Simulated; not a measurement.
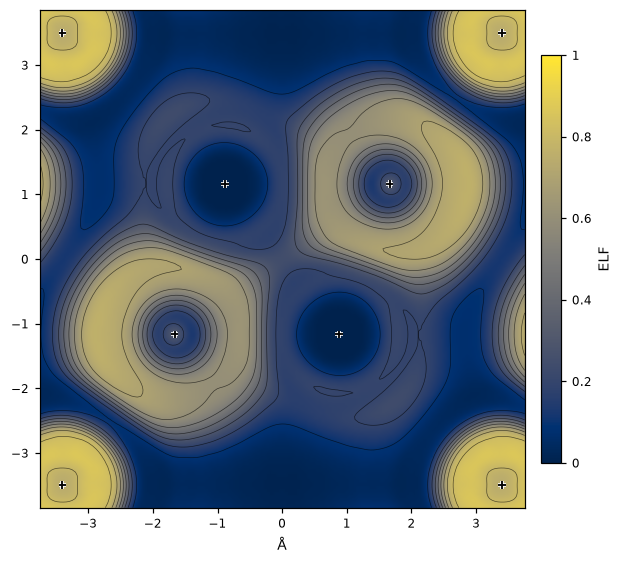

The electron localisation function on a plane through atoms (crosses mark nuclei in the plane).

These are results of DFT, PBE, plane waves, PAW, not measurements.

Candidates:
A. CaZn₂As₂, a = 4.04 Å, b = 4.04 Å, c = 6.80 Å, α = 90.00°, β = 90.00°, γ = 120.00°. Space group P-3m1; started from the measured structure prototype, which need not be the ambient phase; changed on purpose from its base cell (hydrostatic strain -2.7%); computed pressure about 8 GPa in this cell.
B. RbLuS₂, a = 3.98 Å, b = 3.98 Å, c = 22.91 Å, α = 90.00°, β = 90.00°, γ = 120.00°. Space group R-3m; started from the measured structure prototype, which need not be the ambient phase.
C. AgBr, a = 4.09 Å, b = 4.09 Å, c = 5.99 Å, α = 90.00°, β = 90.00°, γ = 90.00°. Space group I4/mmm; started from the measured structure prototype, which need not be the ambient phase; changed on purpose from its base cell (uniaxial y strain +3.5%).

Question: Which candidate gave the map?

Answer: Candidate A: CaZn₂As₂ on the (110) plane of the conventional cell, which holds Ca, Zn and As. Zn–As (2.46 Å): the ELF is about 0.55 at the midpoint. Ca–As (2.91 Å): the ELF is about 0.30 at the midpoint.

Cost: 3 timed runs behind this (PBE single point; inputs of 2 to 5 atoms) needed 0.89 to 5.5 s of wall time each, on 4 threads of Arm Neoverse V1 or Arm Neoverse V2. Launch command: `dft run input.yaml --threads 4 --pin off --max-ram 4608MiB --backend cpu --events-out ev --progress --plain --runs-dir out`. The hosts were shared, so the times are rough. The program was a development build.
